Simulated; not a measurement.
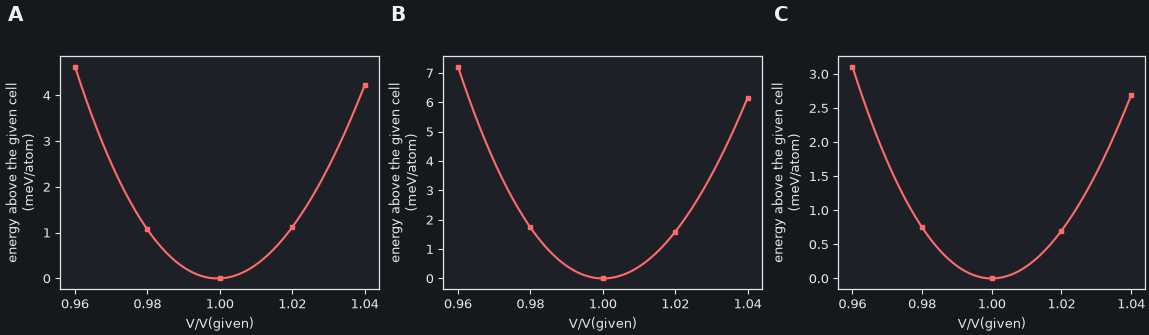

Each panel shows the energy above the given cell against V/V(given) for one of these solids: InAs, F-43m (No. 216), 30.6 Å³/atom; K₂S, Fm-3m (No. 225), 36.9 Å³/atom; TlSbTe₂, R-3m (No. 166), 36.7 Å³/atom.

Method: plane-wave density functional theory, PAW datasets, Gaussian smearing 0.05 eV: equation of state, the given zero-pressure cell scaled in volume with shape and atoms relaxed (as far as symmetry leaves them free). Level: RPBE, no spin polarisation. The state reached is without moments.

> Which panel belongs to which solid?

A is TlSbTe₂ (energy above the given cell from 0.00 meV/atom to 4.63 meV/atom); B is InAs (energy above the given cell from 0.00 meV/atom to 7.22 meV/atom); C is K₂S (energy above the given cell from 0.00 meV/atom to 3.11 meV/atom).

For InAs, limits of the calculation: no spin-orbit coupling, which matters for these elements.

For TlSbTe₂, limits of the calculation: a gap on the mesh alone may be smaller or close between its points; no spin-orbit coupling, which matters for these elements.

Wall-clock times, where recorded: RPBE single point (10 runs, 2 to 3 atoms), 0.63 to 0.8 s each; RPBE fixed-volume relaxation (5 runs, 4 atoms), 8.1 to 21 s each. They ran on 4 threads of Arm Neoverse V1. This isn't a like-for-like benchmark. The hosts were shared, and the program was a development build.
